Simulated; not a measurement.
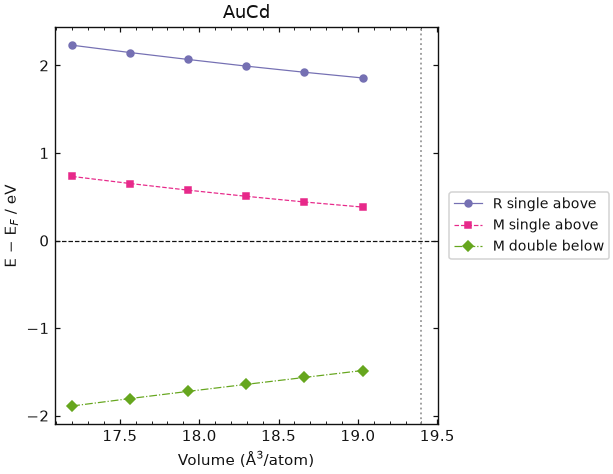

Levels at named k points against volume, from the Fermi level of each run. Each is named by its point, its degeneracy (spin aside) and its side of the Fermi level at the middle volume, where it is the nearest level on that side. One run is left out (dotted line).

System: CsCl-type AuCd, space group Pm-3m, 2 atoms in the cell. The cell is scaled at fixed shape and fractional positions; at the middle volume, cubic a = 3.320 Å. Level of theory: PBE, built-in PAW, no spin polarisation, no spin-orbit coupling, 8×8×8 k mesh, 420 eV cutoff, Fermi-Dirac smearing of 0.05 eV.

| volume | R single above (eV) | M single above (eV) | M double below (eV) |
| --- | --- | --- | --- |
| 17.20 Å³/atom | 2.23 | 0.73 | −1.89 |
| 17.57 Å³/atom | 2.15 | 0.65 | −1.80 |
| 17.93 Å³/atom | 2.07 | 0.57 | −1.72 |
| 18.30 Å³/atom | 1.99 | 0.51 | −1.64 |
| 18.66 Å³/atom | 1.92 | 0.44 | −1.56 |
| 19.03 Å³/atom | 1.86 | 0.38 | −1.49 |

Estimate the levels at 19.40 Å³/atom.

Answer. Fits against the logarithm of the volume give +1.78 eV for R single above, +0.31 eV for M single above and −1.41 eV for M double below. The run gives +1.80, +0.33 and −1.41 eV; the largest miss is 0.02 eV.

Does any of these levels cross the Fermi level?

Answer. No: each stays on its side over the whole range; the nearest approach is 0.33 eV.

Spin-orbit coupling is left out, which matters for Au. The Fermi level is that of this mesh and smearing. The pressure runs from 16 to 0 GPa along the series.

Cost: 7 timed runs behind this (PBE single point; inputs of 2 atoms) took 0.93 to 1.2 s of wall time each (median 0.95 s), on 2 threads of Arm Neoverse V1. Launch command: `dft run input.yaml --threads 2 --pin off --max-ram 5120MiB --backend cpu --events-out ev --progress --plain --runs-dir out`. The hosts were shared with other jobs. The program was a development build.
